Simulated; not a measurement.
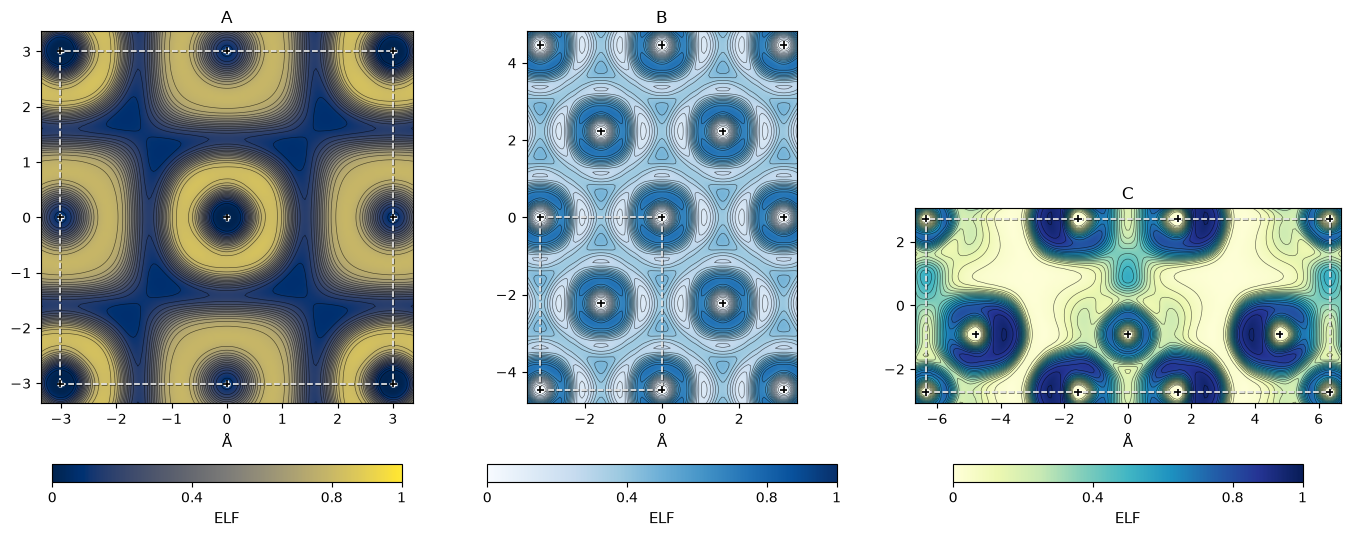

The electron localisation function of 3 systems, each on a plane through atoms (crosses mark nuclei in the plane).

Theory: DFT, PBEsol, PAW with the program's default frozen-core files, scalar-relativistic; relaxation of cell and atoms.

System 1: W, the (101) plane of the conventional cell. Space group Im-3m.

```
W
1.0
     3.15441    0.00000    0.00000
     0.00000    3.15441    0.00000
     0.00000    0.00000    3.15441
W
2
Direct
  0.00000 0.00000 0.00000
  0.50000 0.50000 0.50000
```

System 2: WS2, the (110) plane of the conventional cell. Space group P6₃/mmc.

System 3: LaSe, the (001) plane of the conventional cell. Space group Fm-3m; computed without spin polarisation.

Which map belongs to which system?

Panel A is system 3, LaSe: the plane holds La and Se. La–Se (3.01 Å): the ELF is about 0.20 at the midpoint; no localised pair shows between them. Panel B is system 1, W: the plane holds W. W–W (2.73 Å): the ELF is about 0.35 at the midpoint. Panel C is system 2, WS2: the plane holds W and S. W–S (2.40 Å): the ELF peaks at about 0.85 in the valence shell of S, 0.8 Å from its nucleus, and is about 0.50 at the midpoint.

Cost: 3 timed runs behind this (PBEsol relaxation) took 6.7 to 47 s of wall time each, on one thread of Intel Xeon Platinum 8488C (Sapphire Rapids). Launch command: `dft run input.yaml --threads 1 --pin off --max-ram 3072MiB --backend cpu --events-out ev --progress --plain --runs-dir out`. The hosts were shared, so the times are rough. The program was a development build.
